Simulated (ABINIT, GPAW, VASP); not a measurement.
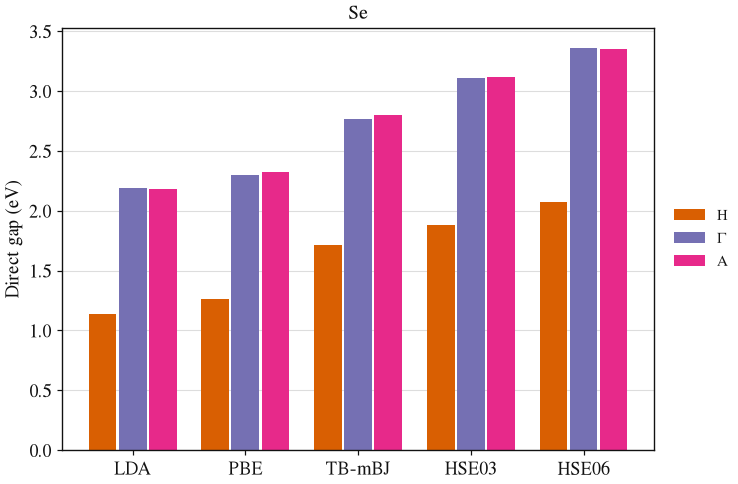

Direct gap at each named k point, by several methods on one cell of Se, space group P3_121, 3 atoms in the cell; a = 4.366 Å, c = 4.954 Å (hexagonal axes). All runs are without spin-orbit coupling and carry no moments. The smallest gap is indirect or lies off these points.

### How do the methods rank at H?

From low to high: LDA 1.14, PBE 1.26, TB-mBJ 1.71, HSE03 1.88, HSE06 2.07 eV.

| method | program | H (eV) | Γ (eV) | A (eV) |
| --- | --- | --- | --- | --- |
| LDA | ABINIT | 1.14 | 2.19 | 2.18 |
| PBE | ABINIT | 1.26 | 2.30 | 2.32 |
| TB-mBJ | GPAW | 1.71 | 2.77 | 2.80 |
| HSE03 | VASP | 1.88 | 3.11 | 3.12 |
| HSE06 | VASP | 2.07 | 3.36 | 3.35 |

Settings. LDA: JTH PAW LDA v2.0, 9×9×8 k mesh, 408 eV cutoff, Fermi-Dirac smearing of 0.05 eV (ABINIT). PBE: JTH PAW PBE v2.0, 9×9×8 k mesh, 408 eV cutoff, Fermi-Dirac smearing of 0.05 eV (ABINIT 10.8.3 (patched build)). TB-mBJ: GPAW PAW data sets for LDA (gpaw-data 1.2.1), 6×6×6 k mesh, 600 eV cutoff, Fermi-Dirac smearing of 0.05 eV (GPAW 26.7.0). HSE03: VASP PAW PBE potentials, release 64 (Se), 6×6×4 k mesh, 520 eV cutoff, Gaussian smearing of 0.02 eV (VASP). HSE06: VASP PAW PBE potentials, release 64 (Se), 6×6×4 k mesh, 520 eV cutoff, Gaussian smearing of 0.02 eV (VASP 6.6.1).

These are five of the 15 methods that were run on this cell. The runs come from different programs and meshes, which adds differences of its own. Spin-orbit coupling is left out, which matters for Se. TB-mBJ, HSE03 and HSE06: the PAW data sets were made with another functional. LDA, GGA and most meta-GGA functionals understate gaps. HSE03 and HSE06: the k mesh is thin for exact exchange. TB-mBJ: this is a model potential built to give gaps, with no total energy. Over all k points computed the smallest gap is 0.93 eV in LDA, 1.03 eV in PBE, 1.44 eV in TB-mBJ, 1.60 eV in HSE03 and 1.79 eV in HSE06, and a mesh with an odd division can miss a smaller one.

Wall-clock times with 3 atoms in the input: TB-mBJ single point in GPAW, 2.2 min on one thread. The hosts were shared, so the times are rough.
